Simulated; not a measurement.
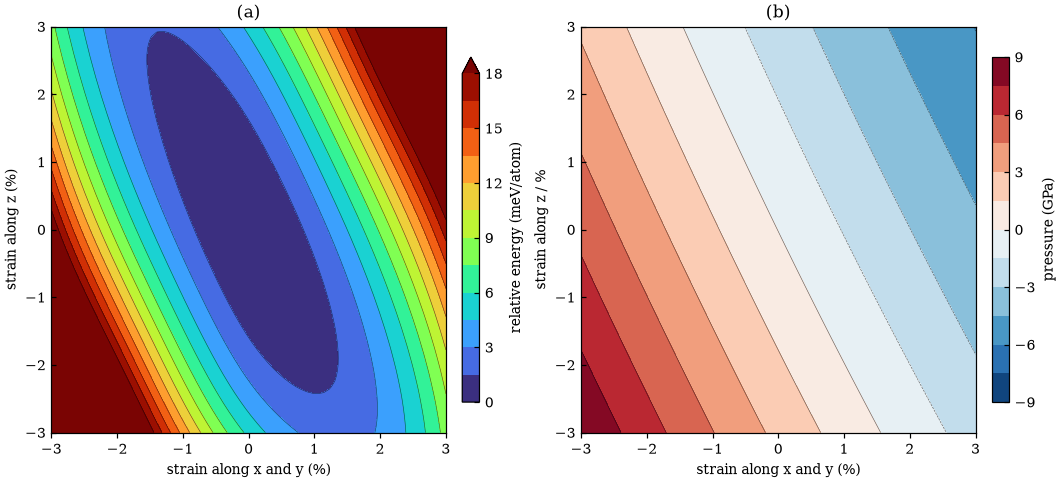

ScAl (Pm-3m, No. 221; 2 atoms in the cell). The cell is strained homogeneously, by one strain along x and y and another along z, with fractional coordinates fixed (x, y and z along the cube axes). First axis: strain along x and y. Second axis: strain along z. The scan uses a 5 × 5 grid. Energies: meV/atom, counted from the lowest grid point. The reference cell is the one listed in the database, not relaxed at this level. Computed with an electronic-structure code, DFT r2SCAN, scalar-relativistic, plane waves, PAW. Settings: cutoff 500 eV, k-mesh 14×14×14, gaussian smearing 0.15 eV, no spin polarisation.

Panel (a) is the energy and panel (b) the computed pressure on the same grid.

Drawn: filled contours, one colour for all values above the top of the scale. Between grid points the surface is interpolated.

How does the pressure vary over the map, and what is it at the lowest grid point?

It runs from −6.0 GPa at strain along x and y = 3.0 %, strain along z = 3.0 % to 8.9 GPa at strain along x and y = −3.0 %, strain along z = −3.0 %. At the lowest grid point, strain along x and y = 0.0 %, strain along z = 0.0 %, it is 0.0 GPa.

| strain along z ↓, strain along x and y → | −3.0 | −1.5 | 0.0 | 1.5 | 3.0 |
| --- | --- | --- | --- | --- | --- |
| 3.0 | 2.8 | 0.1 | −2.3 | −4.3 | −6.0 |
| 1.5 | 4.2 | 1.3 | −1.2 | −3.3 | −5.2 |
| 0.0 | 5.6 | 2.6 | 0.0 | −2.3 | −4.3 |
| −1.5 | 7.2 | 4.0 | 1.2 | −1.2 | −3.2 |
| −3.0 | 8.9 | 5.6 | 2.6 | 0.1 | −2.1 |
